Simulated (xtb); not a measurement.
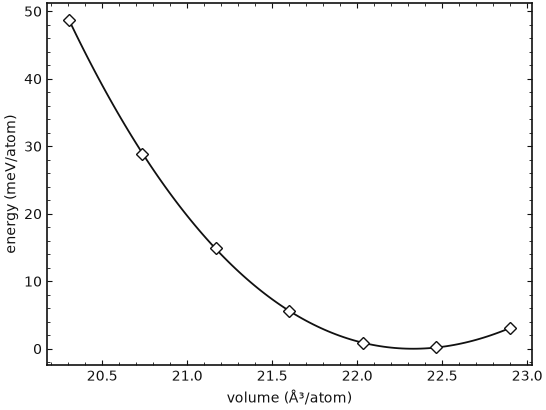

Plotted: energy against volume for CoTe₂, space group Pnnm (No. 58).

Starting cell:
```yaml
crystal:
  lattice:
    - [5.30100, 0.00000, 0.00000]
    - [0.00000, 6.29800, 0.00000]
    - [0.00000, 0.00000, 3.88200]
  atoms:
    - { symbol: Te, position: [0.72000, 0.14000, 0.50000] }
    - { symbol: Te, position: [0.78000, 0.64000, 0.00000] }
    - { symbol: Te, position: [0.28000, 0.86000, 0.50000] }
    - { symbol: Te, position: [0.22000, 0.36000, 0.00000] }
    - { symbol: Co, position: [0.50000, 0.50000, 0.50000] }
    - { symbol: Co, position: [0.00000, 0.00000, 0.00000] }
```

How it was computed, with xtb 6.7.1: interatomic potential or force field; energies at scaled volumes of the given cell, shape and fractions fixed, counted from the fit's minimum, third-order Birch-Murnaghan fit.

- method: GFN-FF
- potentials: GFN FF

**What equilibrium volume and bulk modulus follow from the curve?**

A third-order Birch–Murnaghan fit gives V0 = 22.33 Å³/atom, B0 = 71 GPa and B′ = 4.7.

Note: periodic GFN-FF energy per atom depends on the supercell; shape and atomic fractions are frozen while scaling, which makes layered, chain and framework solids too stiff.

The computed values:

```json
{"volume (Å³/atom)": "20.30", "energy (meV/atom)": "48.74"}
{"volume (Å³/atom)": "20.74", "energy (meV/atom)": "28.91"}
{"volume (Å³/atom)": "21.17", "energy (meV/atom)": "14.87"}
{"volume (Å³/atom)": "21.60", "energy (meV/atom)": "5.57"}
{"volume (Å³/atom)": "22.03", "energy (meV/atom)": "0.84"}
{"volume (Å³/atom)": "22.46", "energy (meV/atom)": "0.24"}
{"volume (Å³/atom)": "22.90", "energy (meV/atom)": "3.03"}
```

Time and hardware: the xtb run behind this took 0.91 s on one thread of Intel Xeon at 2.5 GHz (Skylake/Cascade Lake). The command was `xtb POSCAR --gfnff --grad`. The host was shared with other jobs.
